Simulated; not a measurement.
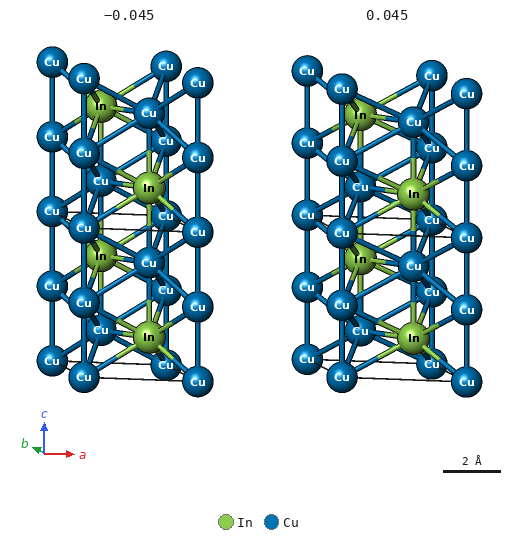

Solid InCu$_{2}$ (set up in P6_3/mmc), under biaxial strain in the a–b plane (c relaxed, atoms fixed by symmetry), with energies (extrapolated to zero smearing) counted from the relaxed crystal, which is the row at zero. The picture shows the first and the last member. The picture is a ball-and-stick view of the cell of the calculation, repeated 1 × 1 × 2 with one cell outlined, seen slightly off an axis.

Computed with an electronic-structure code: DFT PBEsol, scalar-relativistic, plane waves, PAW. Settings: plane-wave cutoff 420 eV; k-point mesh 12 × 12 × 8; occupations gaussian; smearing width 0.1 eV; no spin polarisation; force threshold 0.008 eV/Å.

| strain | energy (meV/atom) | a (Å) | c (Å) |
| --- | --- | --- | --- |
| −0.045 | 58.09 | 4.196 | 5.391 |
| −0.03 | 23.98 | 4.262 | 5.352 |
| −0.015 | ? | ? | ? |
| 0.0 | 0.00 | 4.393 | 5.257 |
| 0.015 | 6.02 | 4.459 | 5.235 |
| 0.03 | 22.84 | 4.525 | 5.218 |
| 0.045 | 48.86 | 4.591 | 5.203 |

> One row is withheld. What does the calculation give there?

A parabola through three neighbouring rows (−0.045, −0.03, 0.0) gives, with Lagrange weights, (−0.3333)(58.09) + (1.0000)(23.98) + (0.3333)(0.00) = 4.62 meV/atom. The calculation gives 6.12 meV/atom (a = 4.328 Å, c = 5.301 Å). The estimate is 1.50 meV/atom too low. From the first member to the last: Cu–In 2.422 → 2.651 Å, Cu–Cu 2.772 → 2.953 Å, Cu–In 2.772 → 2.953 Å.

The whole series:

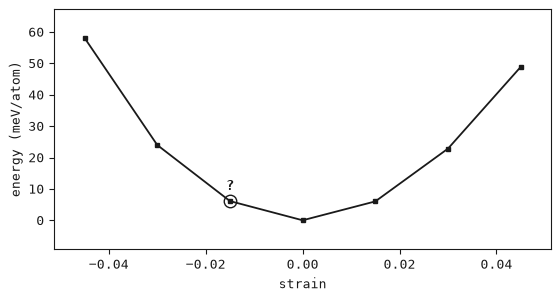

Each member starts from this one structure; whether another phase lies lower wasn't checked.

Wall times with 6 atoms in the input, where recorded: PBEsol single point, 26 s on one thread of Arm Neoverse V2; PBEsol cell relaxation (6 runs), 1.9 to 3.4 min each on one thread of Arm Neoverse V1. Launch command: `dft run input.yaml --threads 1 --pin off --max-ram 2560MiB --backend cpu --events-out ev --progress --plain --runs-dir out`. This isn't a like-for-like benchmark. The hosts were shared, so the times are rough. The program was a development build.
